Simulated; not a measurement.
Input

```
crystal:
  lattice:
    - [3.6318704122, 0.0, 0.0]
    - [0.0, 3.6318704122, 0.0]
    - [0.4358244495, 0.0, 3.6318704122]
  atoms:
    - { symbol: Al, position: [0.0, 0.0, 0.0] }
    - { symbol: Cu, position: [0.5, 0.5, 0.0] }
    - { symbol: Cu, position: [0.5, 0.0, 0.5] }
    - { symbol: Cu, position: [0.0, 0.5, 0.5] }
basis:
  ecutwfc: 420
kpoints:
  mp_grid: { grid: [14, 14, 14] }
hamiltonian:
  xc: pbesol
scf:
  occupations: { method: gaussian, width: 0.1 }
output:
  forces: true
  stress: true
  eigenvalues: true
  write_density: true
  write_potential: true
  elf: true
  volumetric_format: npy
```

Command:

```sh
dft run input.yaml --threads 1 --pin off --max-ram 2560MiB --backend cpu --events-out ev --progress --plain --runs-dir out
```

Below, planes, directions and counts refer to the conventional cell (a = 3.63 Å, b = 3.63 Å, c = 3.66 Å, α = 90.00°, β = 96.84°, γ = 90.00°).

Space group P2/m; a cell that goes back to a database of computed crystals (as listed there, or changed since), not necessarily the ambient phase; computed without spin polarisation.

These are results of an electronic-structure code, DFT PBEsol, scalar-relativistic, plane waves, PAW, not measurements.

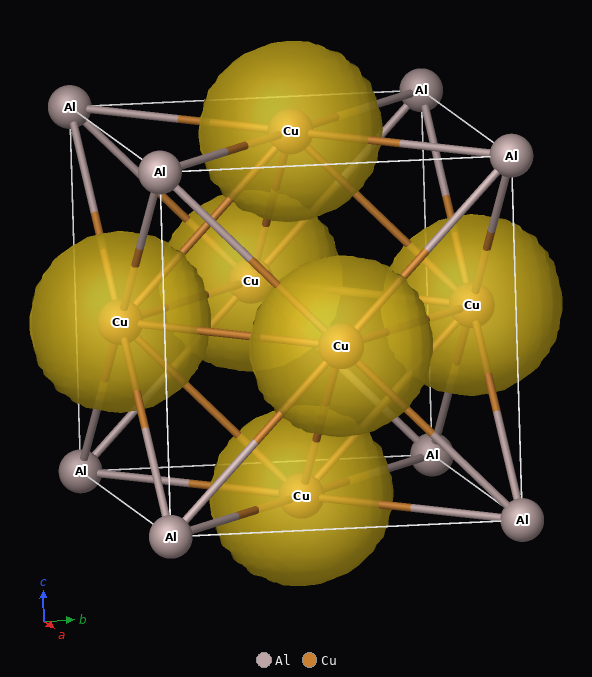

AlCu3. Isosurface of the valence electron density at 0.6 e/Å³ (yellow), seen slightly off an axis. Sticks mark near contacts.

The density is the valence pseudo-density of a PAW calculation; it isn't the true density close to the nuclei.

Question: Which contacts does the surface bridge?

Answer: At this value the density breaks into separate islands; it holds about 85 % of the electrons treated as valence (semicore included). It bridges none of the near contacts. It is pinched off along the shortest Al–Cu (2.42 Å), Cu–Cu (2.42 Å), Al–Cu (2.57 Å) and Cu–Cu (2.57 Å) contacts. On the grid the lowest density along these lines, outside the cores, is 0.27 e/Å³ (Al–Cu, 2.42 Å), 0.35 e/Å³ (Cu–Cu, 2.42 Å), 0.23 e/Å³ (Al–Cu, 2.57 Å) and 0.28 e/Å³ (Cu–Cu, 2.57 Å).

Question: Does the calculation give a band gap?

Answer: It is metallic or semimetallic at this level of theory: no gap opens.

Cost: the PBEsol single point behind this (4 atoms in its input) took 98 s (wall time) on one thread of Arm Neoverse V2, with a peak memory of 1.1 GiB. The host was shared, so the time is rough. The program was a development build.
